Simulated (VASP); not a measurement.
## PbO2: band-structure run (part 2 of 2)

PbO2 (6 atoms in the cell); Kohn-Sham DFT of a periodic cell, PBE, VASP PAW PBE potentials, recommended, no spin polarisation (VASP 6.6.1); cutoff 520 eV, 6×6×8 k-mesh, fermi-dirac of 0.05 eV. The structure derives from a Materials Project entry.

Geometry of the input (Å; fractional positions):
```
4.9950  0.0000  0.0000
0.0000  4.9950  0.0000
0.0000  0.0000  3.4090
Pb 0.5000  0.5000  0.5000
Pb 0.0000  0.0000  0.0000
O  0.6926  0.6926  0.0000
O  0.8074  0.1926  0.5000
O  0.1926  0.8074  0.5000
O  0.3074  0.3074  0.0000
```

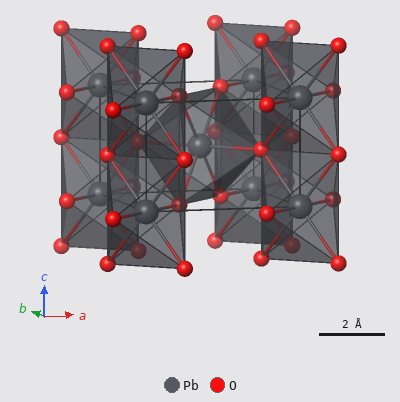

*The structure (polyhedral view of the cell of the calculation, seen slightly off an axis; polyhedra are completed across the faces of the cell).*

Parts of OUTCAR, continued
```
   k-points           NKPTS =     50   k-points in BZ     NKDIM =     50   number of bands    NBANDS=     31
   number of dos      NEDOS =    301   number of ions     NIONS =      6
   total plane-waves  NPLWV =  44800
   dimension x,y,z NGX =    40 NGY =   40 NGZ =   28
   dimension x,y,z NGXF=    80 NGYF=   80 NGZF=   56
   ions per type =               2   4
   NGX,Y,Z   is equivalent  to a cutoff of  13.31, 13.31, 13.65 a.u.
   NGXF,Y,Z  is equivalent  to a cutoff of  26.63, 26.63, 27.31 a.u.
 SYSTEM =  unknown system
   PREC   = accura    normal or accurate (medium, high low for compatibility)
   ISTART =      0    job   : 0-new  1-cont  2-samecut
   ICHARG =      2    charge: 1-file 2-atom 10-const
   ISPIN  =      1    spin polarized calculation?
   LNONCOLLINEAR =      F non collinear calculations
   LSORBIT =      F    spin-orbit coupling
   LASPH  =      T    aspherical Exc in radial PAW
   ENCUT  =  520.0 eV  38.22 Ry    6.18 a.u.   9.29  9.29  6.34*2*pi/ulx,y,z
   NELM   =     60;   NELMIN=  2; NELMDL= -5     # of ELM steps
   EDIFF  = 0.1E-05   stopping-criterion for ELM
   LREAL  =      F    real-space projection
   EDIFFG = 0.1E-04   stopping-criterion for IOM
   NSW    =      0    number of steps for IOM
   IBRION =     -1    ionic relax: 0-MD 1-quasi-New 2-CG
   NFREE  =      0    steps in history (QN), initial steepest desc. (CG)
   ISIF   =      2    stress and relaxation
   ISYM   =      2    0-nonsym 1-usesym 2-fastsym
   POTIM  = 0.5000    time-step for ionic-motion
   TEBEG  =    0.0;   TEEND  =   0.0 temperature during run
   PSTRESS=    0.0 pullay stress
   NELECT =      52.0000    total number of electrons
   NUPDOWN=      -1.0000    fix difference up-down
   EMIN   =  10.00;   EMAX   =-10.00  energy-range for DOS
   EFERMI =   0.00;   METHOD = LEGACY
   ISMEAR =    -1;   SIGMA  =   0.05  broadening in eV -4-tet -1-fermi 0-gaus
   EFERMI_NEDOS =   21; number of points for ismear=-14 and -15
   IALGO  =     38    algorithm
   IMIX   =      4    mixing-type and parameters
     AMIX     =   0.40;   BMIX     =  1.00
     AMIX_MAG =   1.60;   BMIX_MAG =  1.00
  volume/ion in A,a.u.               =      14.18        95.66
  Fermi-wavevector in a.u.,A,eV,Ry     =   1.389458  2.625696 26.267337  1.930595
  Thomas-Fermi vector in A             =   2.513487
   LORBIT       =      0    0 simple, 1 ext, 2 COOP (PROOUT), +10 PAW based schemes
   GGA     = PE    functional components
   LHFCALC =     F    Hartree Fock is set to
   AEXX    =    0.0000 exact exchange contribution
   IVDW    =     0    specifies the selected vdW correction
   LEPSILON=     F    determine dielectric tensor
   LRPA    =     F    only Hartree local field effects (RPA)
 non-spin polarized calculation
  energy-cutoff  :      520.00
  volume of cell :       85.05
 maximum number of plane-waves:      2308
 NGX is ok and might be reduce to    40
   NGX = 19   NGY = 19   NGZ = 13

 number of electron      52.0000009 magnetization

 Free energy of the ion-electron system (eV)
  ---------------------------------------------------
  ext. energy  EPLUGINS =         0.00000000
  ---------------------------------------------------
  free energy    TOTEN  =       -31.79603954 eV

  energy without entropy =      -31.79212126  energy(sigma->0) =      -31.79408040

 E-fermi :   4.2466     XC(G=0): -10.6056     alpha+bet :-12.2561

 val. band max:        4.1769720555   @ k =   0.0000   0.0000   0.1250
 cond. band min:       4.2638915030   @ k =   0.1667   0.0000   0.0000
 fundamental gap:      0.0869194475
 Fermi energy:         4.2466352596

 k-point     1 :       0.0000    0.0000    0.0000
  band No.  band energies     occupation
      1     -14.0502      2.00000
      2     -13.9523      2.00000
      3     -12.3080      2.00000
      4     -12.3080      2.00000
      5     -11.3409      2.00000
      6     -11.1496      2.00000
      7     -11.1132      2.00000
      8     -11.1132      2.00000
      9     -10.9440      2.00000
     10     -10.8368      2.00000
     11     -10.7995      2.00000
     12     -10.7653      2.00000
     13     -10.7653      2.00000
     14      -8.7041      2.00000
     15      -3.8453      2.00000
     16       0.8721      2.00000
     17       0.9280      2.00000
     18       0.9280      2.00000
     19       2.1511      2.00000
     20       2.2461      2.00000
     21       2.4427      2.00000
     22       3.5504      2.00000
     23       3.5928      2.00000
     24       3.5928      2.00000
     25       3.6037      1.99999
     26       3.6037      1.99999
     27       4.2765      0.70995
     28       8.4320      0.00000
     29      10.0869      0.00000
     30      10.0869      0.00000
     31      13.8835      0.00000

 k-point     2 :       0.1667    0.0000    0.0000
  band No.  band energies     occupation
      1     -13.9795      2.00000
      2     -13.9066      2.00000
      3     -12.5548      2.00000
      4     -12.4582      2.00000
      5     -11.1096      2.00000
      6     -11.1094      2.00000
      7     -11.1065      2.00000
      8     -11.0863      2.00000
      9     -10.9320      2.00000
     10     -10.8077      2.00000
     11     -10.7700      2.00000
     12     -10.7697      2.00000
     13     -10.7672      2.00000
     14      -8.8136      2.00000
     15      -3.6734      2.00000
     16       0.1098      2.00000
     17       0.9696      2.00000
     18       1.0594      2.00000
     19       2.2313      2.00000
     20       2.3344      2.00000
     21       2.4833      2.00000
     22       3.3477      2.00000
     23       3.5767      2.00000
     24       3.5862      2.00000
     25       3.6343      1.99999
     26       4.1457      1.76544
     27       4.2639      0.82913
     28       8.2108      0.00000
     29      10.1963      0.00000
     30      10.2439      0.00000
     31      13.8686      0.00000

 k-point     3 :       0.3333    0.0000    0.0000
  band No.  band energies     occupation
      1     -13.7977      2.00000
      2     -13.7823      2.00000
      3     -12.9151      2.00000
      4     -12.7877      2.00000
      5     -11.1021      2.00000
      6     -11.1016      2.00000
      7     -11.0334      2.00000
      8     -10.9622      2.00000
      9     -10.9010      2.00000
     10     -10.8302      2.00000
     11     -10.7797      2.00000
     12     -10.7791      2.00000
     13     -10.2977      2.00000
     14      -9.1502      2.00000
     15      -3.1411      2.00000
     16      -1.1325      2.00000
     17       1.2421      2.00000
     18       1.3880      2.00000
     19       2.0340      2.00000
     20       2.2236      2.00000
     21       2.4829      2.00000
     22       3.2383      2.00000
     23       3.5553      2.00000
     24       3.5700      2.00000
     25       3.7137      1.99995
     26       3.9593      1.99363
     27       5.3954      0.00000
     28       7.5811      0.00000
     29      10.4819      0.00000
     30      10.5574      0.00000
     31      13.8475      0.00000

 k-point     4 :       0.5000    0.0000    0.0000
  band No.  band energies     occupation
      1     -13.6729      2.00000
      2     -13.6729      2.00000
      3     -13.0446      2.00000
      4     -13.0446      2.00000
      5     -11.0978      2.00000
      6     -11.0978      2.00000
      7     -10.9804      2.00000
      8     -10.9804      2.00000
      9     -10.8634      2.00000
     10     -10.8634      2.00000
     11     -10.7843      2.00000
     12     -10.7843      2.00000
     13      -9.6803      2.00000
     14      -9.6803      2.00000
     15      -2.2650      2.00000
     16      -2.2650      2.00000
     17       1.6299      2.00000
     18       1.6299      2.00000
     19       1.7998      2.00000
     20       1.7998      2.00000
     21       2.8775      2.00000
     22       2.8775      2.00000
     23       3.5549      2.00000
     24       3.5549      2.00000
     25       3.8186      1.99962
     26       3.8186      1.99962
     27       6.6003      0.00000
     28       6.6003      0.00000
     29      10.6924      0.00000
     30      10.6924      0.00000
     31      13.9758      0.00000

 k-point     5 :       0.1667    0.1667    0.0000
  band No.  band energies     occupation
      1     -13.9921      2.00000
      2     -13.7965      2.00000
      3     -12.8522      2.00000
      4     -12.3270      2.00000
      5     -11.1794      2.00000
      6     -11.1144      2.00000
      7     -11.1012      2.00000
      8     -10.9790      2.00000
      9     -10.9216      2.00000
     10     -10.8141      2.00000
     11     -10.7797      2.00000
     12     -10.7648      2.00000
     13     -10.6589      2.00000
     14      -8.9331      2.00000
     15      -3.4878      2.00000
     16      -0.1611      2.00000
     17       0.9541      2.00000
     18       1.0552      2.00000
     19       2.2405      2.00000
     20       2.2908      2.00000
     21       2.4050      2.00000
     22       3.3258      2.00000
     23       3.5663      2.00000
     24       3.5791      2.00000
     25       3.6203      1.99999
     26       4.0903      1.91590
     27       4.7187      0.00016
     28       8.0307      0.00000
     29      10.3198      0.00000
     30      10.3800      0.00000
     31      13.7802      0.00000

 [... the levels of 18 k-points are left out ...]

 k-point    24 :       0.5000    0.0000    0.2500
  band No.  band energies     occupation
      1     -13.5088      2.00000
      2     -13.5088      2.00000
      3     -13.2183      2.00000
      4     -13.2183      2.00000
      5     -11.0244      2.00000
      6     -11.0244      2.00000
      7     -10.8854      2.00000
      8     -10.8854      2.00000
      9     -10.8389      2.00000
     10     -10.8389      2.00000
     11     -10.7962      2.00000
     12     -10.7962      2.00000
     13      -9.2844      2.00000
     14      -9.2844      2.00000
     15      -2.5447      2.00000
     16      -2.5447      2.00000
     17       0.1093      2.00000
     18       0.1093      2.00000
     19       1.7694      2.00000
     20       1.7694      2.00000
     21       3.0658      2.00000
     22       3.0658      2.00000
     23       3.5102      2.00000
     24       3.5102      2.00000
     25       3.6516      1.99999
     26       3.6516      1.99999
     27       7.4911      0.00000
     28       7.4911      0.00000
     29      12.0112      0.00000
     30      12.0112      0.00000
     31      12.9572      0.00000

 [... further k-points ...]

------------------------ aborting loop because EDIFF is reached ----------------------------------------

  FORCE on cell =-STRESS in cart. coord.  units (eV):
  Direction    XX          YY          ZZ          XY          YZ          ZX
  --------------------------------------------------------------------------------------
  -------------------------------------------------------------------------------------
  Total        2.9501822      2.9501822      3.6297249      0.0000000      0.0000000      0.0000000
  in kB       55.5735693     55.5735693     68.3743428      0.0000000      0.0000000      0.0000000
  external PRESSURE =      59.8404938 kB  Pullay stress =       0.0000000 kB

 VOLUME and BASIS-vectors are now :
 -----------------------------------------------------------------------------
  energy-cutoff  :      520.00
  volume of cell :       85.05
      direct lattice vectors                 reciprocal lattice vectors
     4.994959870  0.000000000  0.000000000     0.200201809  0.000000000  0.000000000
     0.000000000  4.994959870  0.000000000     0.000000000  0.200201809  0.000000000
     0.000000000  0.000000000  3.409000960     0.000000000  0.000000000  0.293341073

 POSITION                                       TOTAL-FORCE (eV/Angst)
 -----------------------------------------------------------------------------------
      2.49748      2.49748      1.70450         0.000000      0.000000      0.000000
      0.00000      0.00000      0.00000         0.000000      0.000000      0.000000
      3.45936      3.45936      0.00000         0.035686      0.035686      0.000000
      4.03308      0.96188      1.70450        -0.035686      0.035686      0.000000
      0.96188      4.03308      1.70450         0.035686     -0.035686      0.000000
      1.53560      1.53560      0.00000        -0.035686     -0.035686      0.000000
 -----------------------------------------------------------------------------------
    total drift:                               -0.000000      0.000000      0.000000

  FREE ENERGIE OF THE ION-ELECTRON SYSTEM (eV)
  ---------------------------------------------------
  free  energy   TOTEN  =       -31.7960395395 eV

  energy  without entropy=      -31.7921212557  energy(sigma->0) =      -31.79408040
```

CONTCAR
```
PbO2
   1.00000000000000
     4.9949598699999997    0.0000000000000000    0.0000000000000000
     0.0000000000000000    4.9949598699999997    0.0000000000000000
     0.0000000000000000    0.0000000000000000    3.4090009600000002
  Pb              O
     2     4
Direct
     0.5000000000000000    0.5000000000000000    0.5000000000000000
     0.0000000000000000    0.0000000000000000    0.0000000000000000
     0.6925710399999971    0.6925710399999971    0.0000000000000000
     0.8074289600000029    0.1925710399999971    0.5000000000000000
     0.1925710399999971    0.8074289600000029    0.5000000000000000
     0.3074289600000029    0.3074289600000029    0.0000000000000000

  0.00000000E+00  0.00000000E+00  0.00000000E+00
  0.00000000E+00  0.00000000E+00  0.00000000E+00
  0.00000000E+00  0.00000000E+00  0.00000000E+00
  0.00000000E+00  0.00000000E+00  0.00000000E+00
  0.00000000E+00  0.00000000E+00  0.00000000E+00
  0.00000000E+00  0.00000000E+00  0.00000000E+00
```

Results in brief

```json
{"quantity": "outcome", "value": "converged"}
{"quantity": "space group (tolerance 0.01 Å)", "value": "P4₂/mnm (136)"}
{"quantity": "electrons treated", "value": "52"}
{"quantity": "free energy", "value": "−31.7960 eV"}
{"quantity": "Fermi energy of the self-consistent step", "value": "4.247 eV"}
{"quantity": "gap on the k-point mesh", "value": "0.09 eV"}
{"quantity": "gap on the band path", "value": "0.00 eV"}
{"quantity": "pressure", "value": "5.98 GPa"}
{"quantity": "largest force (length of the vector)", "value": "0.050 eV/Å"}
{"quantity": "wall time", "value": "4.2 min"}
{"quantity": "peak memory", "value": "0.3 GiB"}
```

Spin–orbit coupling is left out, which matters for Pb. The cell is under a pressure of 6.0 GPa at this level, so it is not at its volume of zero pressure.

Hardware used: one MPI rank of Intel Xeon Platinum 8259CL (Skylake/Cascade Lake). The host was shared with other jobs.
